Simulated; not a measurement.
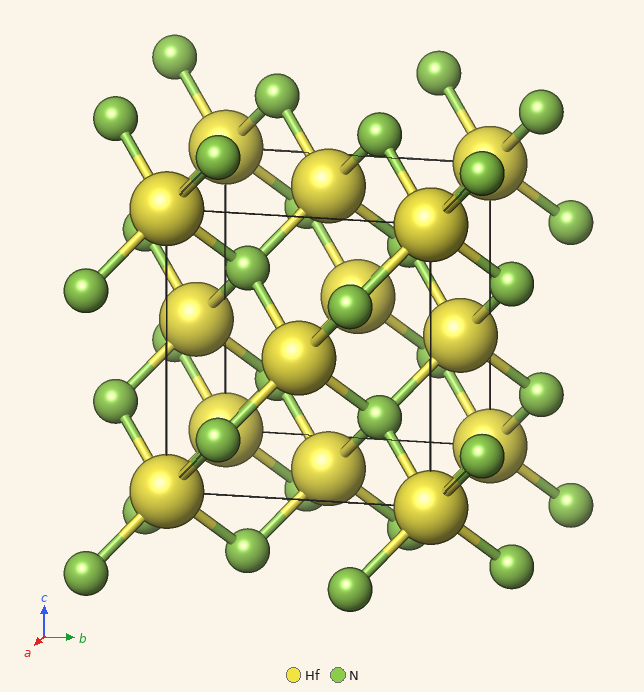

Ball-and-stick representation of a periodic structure, projected slightly off an axis. One conventional unit cell is framed, with atoms on its boundary repeated. Bonded atoms from the next cells complete the picture.

HfN, space group F222 (No. 22), a = 4.52 Å, b = 4.89 Å, c = 5.26 Å, α = 90.00°, β = 90.00°, γ = 90.00°.

Level of theory: DFT r2SCAN, scalar-relativistic, plane waves, PAW. Settings were E_cut = 500 eV, k-points about 0.10 Å⁻¹ apart, Gaussian smearing of 0.15 eV, no spin polarisation.

> Predict the gap.

No gap: in this calculation bands cross the Fermi level.

> Would the cell expand or shrink if it could?

The computed pressure is 0.2 GPa (compressed: it would expand). The stress isn't hydrostatic: its largest component is 12.9 GPa in size.

Source of the structure: a structure listed in the Materials Project. The cell was then strained or its atoms displaced on purpose. It was the input of a calculation with the program.

Timing: the r2SCAN single point behind this (2 atoms in its input) took 82 s on one thread of Intel Xeon 6975P-C (Granite Rapids), with a peak memory of 1.4 GiB. The host was shared, and the program was a development build.
